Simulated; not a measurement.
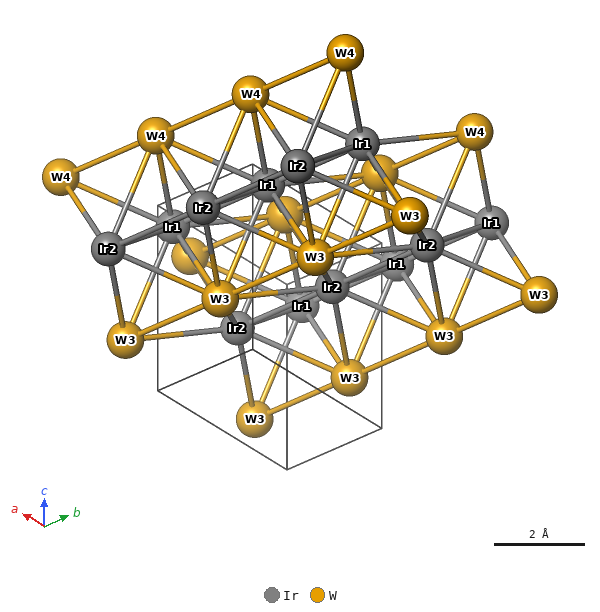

The structure as given in the input (ball-and-stick view of the cell of the calculation, repeated 2 × 3 × 1, seen at an oblique angle; atoms are numbered from 1 in the order of the input). Near neighbours in the crystal (not all of them lie inside the picture): Ir has 4 Ir at 2.75 to 2.76 Å and 8 W at 2.74 to 2.77 Å; W has 8 Ir at 2.74 to 2.77 Å and 4 W at 2.75 to 2.76 Å.

IrW: single-point calculation

IrW (4 atoms in the cell), computed with DFT, PBE, plane waves, PAW, no spin polarisation.

The structure derives from an entry of the Crystallography Open Database. Figures and captions count atoms from 1; the log counts them from 0 in places.

The input
```yaml
crystal:
  lattice:
    - [4.452, 0.0, 0.0]
    - [0.0, 2.76, 0.0]
    - [0.0, 0.0, 4.811]
  atoms:
    - { symbol: Ir, position: [0.25, 0.5, 0.667] }
    - { symbol: Ir, position: [0.75, 0.5, 0.333] }
    - { symbol: W, position: [0.25, 0.0, 0.167] }
    - { symbol: W, position: [0.75, 0.0, 0.833] }
  symmetry: { detect: false }
kpoints:
  mp_grid: { grid: [8, 12, 7] }
  band_path:
    path:
      - [0.0, 0.0, 0.0]
      - [0.5, 0.0, 0.0]
      - [0.5, 0.5, 0.0]
      - [0.0, 0.5, 0.0]
      - [0.0, 0.0, 0.0]
      - [0.0, 0.0, 0.5]
      - [0.5, 0.0, 0.5]
      - [0.5, 0.5, 0.5]
      - [0.0, 0.5, 0.5]
    npoints: 14
scf:
  occupations: { method: fermi_dirac, width: 0.05 }
  algorithm: density_mixing
hamiltonian:
  xc: pbe
  pseudopotentials: { kind: paw }
output:
  forces: true
  stress: true
  eigenvalues: true
  efg: { contact_densities: true }
  populations: true
  write_density: true
  write_potential: true
  elf: true
  volumetric_format: npy
basis:
  xc_grid: 4
```

Hardware: 1 thread of Arm Neoverse V2, 24 GiB of memory available, shared host.

Launch command:
```bash
dft run input.yaml --threads 1 --pin off --max-ram 4096MiB --backend cpu --events-out ev --progress --plain --runs-dir out
```

Log
```
W, Ir: output.efg is read without spin–orbit coupling, which moves field gradients at and beside such atoms by some per cent and up to a factor of two; PAW files take it under magnetization.noncollinear and magnetization.spin_orbit
Engine: dft, aarch64-unknown-linux-gnu
Pseudopotentials: kind: paw
Pseudopotential: Ir, paw, valence charge 17, recommended cutoff 420 eV (normal), Ir.paw
Pseudopotential: W, paw, valence charge 14, recommended cutoff 420 eV (normal), W.paw
Functional definition: PBE
  parameter kappa = 0.804
  parameter beta = 0.06672455060314922
  exchange = pbe_x(kappa = kappa, mu = beta*pi^2/3)
  correlation = pbe_c(beta = beta)
Crystal: 4 atoms, lattice volume = 59.115 Å³
Basis set: ecut = 420 eV, 1163 PW (Γ), exchange–correlation on 120×80×144 points (64 copies of the dense FFT grid, shifted against one another)
Bands: 38, of which v1, the nominal top of the filled ones, is band 31 counted from 1 (30 counted from 0)
Symmetry: 1 space group operations
k-points: 338 of 672 (time reversal used)
Non-local potential: Ir, projectors of the file, l = 0: 3, l = 1: 2, l = 2: 2, l = 3: 1
Non-local potential: W, projectors of the file, l = 0: 3, l = 1: 2, l = 2: 2, l = 3: 1
PAW form: soft (Blöchl's): semilocal exchange-correlation on the pseudo side does not see the compensation charge
PAW one-centre angular grid: Ir, 590 points (default); XC on 64 Gauss nodes
PAW one-centre angular grid: W, 590 points (default); XC on 64 Gauss nodes
Initial density: superposition of atomic densities (neutral atoms: chi_scale 0, normalization atom), corrected by the library's trained network
Initial wavefunctions: pseudopotential atomic-orbital guess
Functional: x = pbe(κ = 0.804, μ = 0.2195149727645171), c = pbe(β = 0.06672455060314922)
SCF iter   1: F=—  HF=-44641.409827 eV  |F-HF|=—  |Δ(HF+E_count)|=         —  Δρ=8.66e-3  dr2=2.35e-2  ethr=1.77e-3  ⟨swp⟩=5.8  Hψ=43792  notcnv=0  defer=31
preconditioner: auto → Kerker (q_TF=auto, 2.750 Å⁻¹)  [metal: Δε(μ)=0.005 eV  Ē_g=6.186 eV  σ=0.050 eV  W_gap=0.02  n_scr=20 (ndim 8)  ℏωp=26.5 eV  f_vac=0.000  D(μ)=2.42/eV (n_scr^D=20)]
SCF iter   2: F=—  HF=-44641.413729 eV  |F-HF|=—  |Δ(HF+E_count)|=   3.90e-3  Δρ=5.03e-3  dr2=7.96e-3  ethr=3.80e-5  ⟨swp⟩=1.9  Hψ=17941  notcnv=0  defer=160
SCF iter   3: F=—  HF=-44641.415167 eV  |F-HF|=—  |Δ(HF+E_count)|=   1.44e-3  Δρ=3.96e-4  dr2=5.97e-5  ethr=1.28e-5  ⟨swp⟩=2.4  Hψ=17086  notcnv=0  defer=160
SCF iter   4: F=—  HF=-44641.415181 eV  |F-HF|=—  |Δ(HF+E_count)|=   1.37e-5  Δρ=6.94e-5  dr2=3.88e-6  ethr=9.63e-8  ⟨swp⟩=2.0  Hψ=17415  notcnv=0  defer=160
SCF iter   5: F=—  HF=-44641.415181 eV  |F-HF|=—  |Δ(HF+E_count)|=   2.64e-7  Δρ=2.12e-5  dr2=2.30e-7  ethr=6.26e-9  ⟨swp⟩=2.3  Hψ=19238  notcnv=0  defer=160
SCF iter   6: F=-44641.415181 eV  HF=-44641.415181 eV  |F-HF|=4.84e-9  |Δ(HF+E_count)|=   1.78e-9  Δρ=3.63e-6  dr2=1.03e-8  ethr=1.61e-10  ⟨swp⟩=11.6  Hψ=80413  notcnv=0
SCF 1 converged in 6 iterations: F = -44641.415181 eV  dr2 = 1.03e-8
  greatest PAW one-centre occupation: 1.000 electrons in one spin orbital (limit 2), on the Ir atom at site 1 (counted from 0), in its partial waves of l = 0
NSCF: frozen V_eff on 113 k-points
SCF converged after 6 iterations
Free energy (F): -44641.415181 eV
Harris-Foulkes:  -44641.415181 eV  (|F-HF|=4.84e-9)
Internal energy: -44641.395366 eV  (E = F + TS)
E sigma→0 (E₀):  -44641.405273 eV
Entropy (-TS):   -0.019814 eV (-4.954 meV/atom)
Fermi energy:    24.085329 eV
--- Per-component energies (eV) ---
  E_band       = -319.844504
  E_kinetic    = 2148.801161
  E_local      = -3405.660549  (includes V_loc(G=0)·N_el)
  E_nonlocal   = 145.506186
  E_hartree    = 1292.853259
  E_xc         = -1071.912934
  E_vxc        = -1080.645636  (∫ρ·V_xc dr)
  E_paw        = -35571.627582  (= ΣΔE_a)
  E_vpaw       = -713.552330  (= ΣTr[D̂ρ^β])
  E_aug_tail   = -0.000005  (compensation charges beyond the density's cutoff)
  E_ewald      = -8179.354904
  E_smearing   = -0.019814  (= −TS)
  E_closure    = 0.000000  (closes the sum)
  Σ components = -44641.415181   (vs F -44641.415181, Δ=0.00e0)
--- Forces (eV/Å), atoms counted from 1 ---
  atom   1  Ir     0.00000000     0.00000001     0.79919591
  atom   2  Ir     0.00000001    -0.00000000    -0.79919585
  atom   3  W     -0.00000002     0.00000001     0.37093866
  atom   4  W     -0.00000000    -0.00000001    -0.37093871
  max |Σ_I F_I| component: 1.56e-8 eV/Å
--- Stress (GPa, compression-positive) ---
        8.532745       0.000000      -0.000000
        0.000000       7.202999      -0.000000
       -0.000000      -0.000000       9.372087
  P = ⅓ Tr σ = 8.3693 GPa (83.693 kbar)
--- PAW observables at the nuclei: V_zz in 10²¹ V/m², potentials from the cell's mean, atoms counted from 1 ---
  atom   1  Ir V_zz =    -9.279446   η = 0.8672   by run symmetry: not_imposed
            electrostatic potential = -15797.468885 V   contact ρ = 11166198.536567 e/Å³
  atom   2  Ir V_zz =    -9.279446   η = 0.8672   by run symmetry: not_imposed
            electrostatic potential = -15797.468888 V   contact ρ = 11166198.536555 e/Å³
  atom   3  W  V_zz =   -13.277870   η = 0.1815   by run symmetry: not_imposed
            electrostatic potential = -14823.207276 V   contact ρ = 8822088.486754 e/Å³
  atom   4  W  V_zz =   -13.277870   η = 0.1815   by run symmetry: not_imposed
            electrostatic potential = -14823.207276 V   contact ρ = 8822088.486684 e/Å³
--- Band table (eV; the first three rows and the last of 338) ---
  k-point 0: bands = ["-68.1509", "-68.1317", "-49.6611", "-49.6025", "-25.1621", "-25.0938", "-24.9861", "-24.9216", "-24.8778", "-24.8434", "-14.1563", "-14.0661", "-13.8190", "-13.6140", "-13.5100", "-13.4340", "14.0775", "17.1709", "17.7470", "17.9381", "18.4603", "21.3207", "21.3804", "21.6955", "21.6969", "21.9601", "22.3938", "22.6447", "22.8178", "23.0573", "23.2535", "23.8175", "24.5421", "27.0387", "27.2348", "27.7053", "28.3348", "28.5141"]
  k-point 1: bands = ["-68.1509", "-68.1317", "-49.6611", "-49.6026", "-25.1614", "-25.0919", "-24.9853", "-24.9222", "-24.8776", "-24.8436", "-14.1564", "-14.0686", "-13.8264", "-13.6141", "-13.5108", "-13.4339", "14.2819", "17.3391", "17.7554", "17.9452", "18.6017", "20.9522", "21.4364", "21.8379", "21.8430", "21.9260", "22.4244", "22.5139", "22.7038", "22.9669", "23.1804", "23.6277", "24.0174", "27.2491", "27.3911", "27.8710", "27.9342", "28.0363"]
  k-point 2: bands = ["-68.1509", "-68.1318", "-49.6612", "-49.6027", "-25.1599", "-25.0875", "-24.9833", "-24.9238", "-24.8770", "-24.8439", "-14.1567", "-14.0742", "-13.8433", "-13.6144", "-13.5125", "-13.4338", "14.8637", "17.3907", "17.8766", "18.1264", "19.0080", "20.3849", "21.5900", "21.6172", "21.6820", "22.1171", "22.2176", "22.4967", "22.7384", "22.8196", "23.0092", "23.0787", "23.6202", "26.4089", "26.6431", "27.1086", "27.2786", "28.5940"]
  k-point 337: bands = ["-68.1237", "-68.1237", "-49.5777", "-49.5777", "-25.2189", "-25.2189", "-25.1026", "-25.1026", "-24.9005", "-24.9005", "-14.2842", "-14.2842", "-14.0529", "-14.0529", "-13.6076", "-13.6076", "17.5610", "17.5610", "17.5833", "17.5833", "19.5442", "19.5442", "19.5529", "19.5529", "22.8846", "22.8846", "24.2982", "24.2982", "24.3512", "24.3512", "25.0944", "25.0944", "26.1640", "26.1640", "28.0264", "28.0264", "28.3723", "28.3723"]
--- Löwdin populations: 4 sites ---
  site symbol       q [e]
     0     Ir     16.7437
     1     Ir     16.7437
     2      W     13.9346
     3      W     13.9346
  spilling = 0.010379 (of n_electrons = 62.000000)
```

File populations.tsv
```
# site	symbol	l	j	q
# orbitals = lowdin
# n_electrons = 62.000000
# spilling = 0.010379
0	Ir	0_5S	-	1.982336
0	Ir	0_6S	-	0.928295
0	Ir	1_5P	-	5.993846
0	Ir	2_5D	-	7.839185
1	Ir	0_5S	-	1.982336
1	Ir	0_6S	-	0.928295
1	Ir	1_5P	-	5.993846
1	Ir	2_5D	-	7.839185
2	W	0_5S	-	1.969506
2	W	0_6S	-	0.926960
2	W	1_5P	-	5.990600
2	W	2_5D	-	5.047528
3	W	0_5S	-	1.969506
3	W	0_6S	-	0.926960
3	W	1_5P	-	5.990600
3	W	2_5D	-	5.047528
```

File v_z.tsv
```
# z_ang	v_es[eV]	v_tot[eV]
# format = dft-planar-average/11
# xc	pbe
# density_cutoff_ev	1680
# datasets	Ir=:simpson_from_first_knot:soft	W=:simpson_from_first_knot:soft
# lattice	4.452000000	0.000000000	0.000000000
# lattice	0.000000000	2.760000000	0.000000000
# lattice	0.000000000	0.000000000	4.811000000
# sites	4
# site	77	1.113000000	1.380000000	3.208937000
# site	77	3.339000000	1.380000000	1.602063000
# site	74	1.113000000	0.000000000	0.803437000
# site	74	3.339000000	0.000000000	4.007563000
0.000000	1.727776e1	5.263289e0
0.133639	1.681248e1	4.609739e0
0.267278	1.556247e1	2.843598e0
0.400917	1.390787e1	5.294003e-1
0.534556	1.215651e1	-1.850571e0
0.668194	1.034802e1	-4.241030e0
0.801833	8.465333e0	-6.667725e0
0.935472	6.711552e0	-8.899008e0
1.069111	5.431733e0	-1.051599e1
1.202750	4.886225e0	-1.115791e1
1.336389	5.167975e0	-1.069302e1
1.470028	6.230275e0	-9.229523e0
1.603667	7.908301e0	-7.058635e0
1.737306	9.931854e0	-4.535995e0
1.870944	1.206162e1	-1.928889e0
2.004583	1.422604e1	7.330113e-1
2.138222	1.630295e1	3.348175e0
2.271861	1.789450e1	5.367790e0
2.405500	1.849937e1	6.129043e0
2.539139	1.789450e1	5.367790e0
2.672778	1.630295e1	3.348175e0
2.806417	1.422604e1	7.330114e-1
2.940056	1.206162e1	-1.928889e0
3.073694	9.931854e0	-4.535995e0
3.207333	7.908301e0	-7.058635e0
3.340972	6.230275e0	-9.229523e0
3.474611	5.167975e0	-1.069302e1
3.608250	4.886225e0	-1.115791e1
3.741889	5.431733e0	-1.051599e1
3.875528	6.711552e0	-8.899008e0
4.009167	8.465333e0	-6.667725e0
4.142806	1.034802e1	-4.241030e0
4.276444	1.215651e1	-1.850571e0
4.410083	1.390787e1	5.294002e-1
4.543722	1.556247e1	2.843597e0
4.677361	1.681248e1	4.609739e0
```

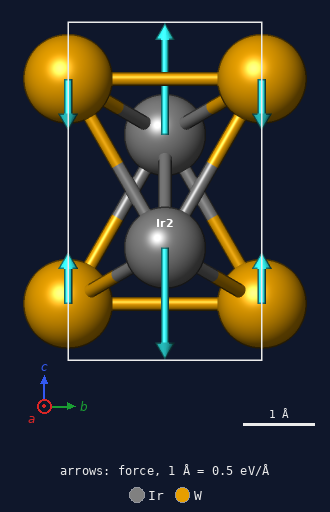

Forces on the atoms as teal arrows (ball-and-stick view of the cell of the calculation, along the a axis; atoms are numbered from 1 in the order of the input). The largest act on Ir1, Ir2 (0.80 eV/Å); W3, W4 (0.37 eV/Å). The geometry is not a stationary point of this energy.

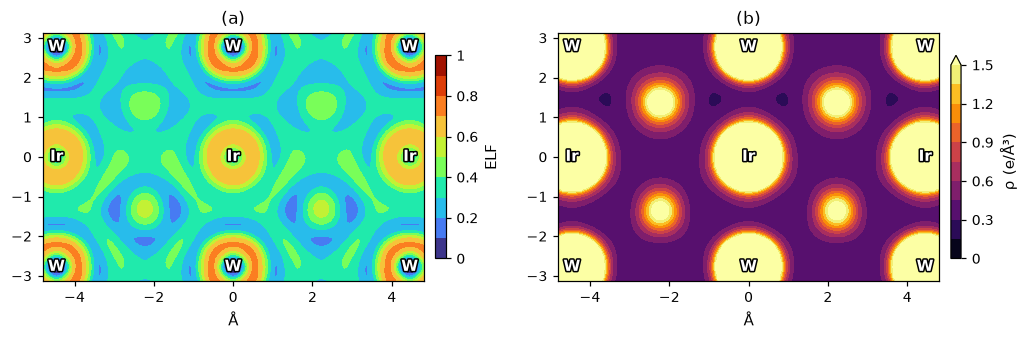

(a) electron localisation function; (b) valence pseudo-density on the (011) plane of the conventional cell. Atoms in the plane: Ir and W. Away from the nuclei the density in this plane falls to 0.29 e/Å³ at its lowest. The strong features right at Ir and W lie inside the PAW spheres (semicore, d or f shells) and say nothing about bonding. Core electrons are frozen (PAW), so the fields are smoothed inside the atomic spheres.

Results in brief

- outcome: converged
- space group (tolerance 0.01 Å): Pmma (51)
- electrons treated: 62
- free energy: −44641.4152 eV
- Fermi energy: 24.085 eV
- pressure: 8.37 GPa
- largest force (length of the vector): 0.799 eV/Å
- wall time: 77 s
- peak memory: 0.81 GiB

Remarks

Settings chosen away from the usual ones: crystal.symmetry = {"detect": false}, basis.xc_grid = 4, scf.algorithm = "density_mixing". Warnings of the run: the field gradients leave out spin–orbit coupling. Spin–orbit coupling is left out, which matters for Ir and W. The cell is under a pressure of 8.4 GPa at this level, so it is not at its equilibrium volume.
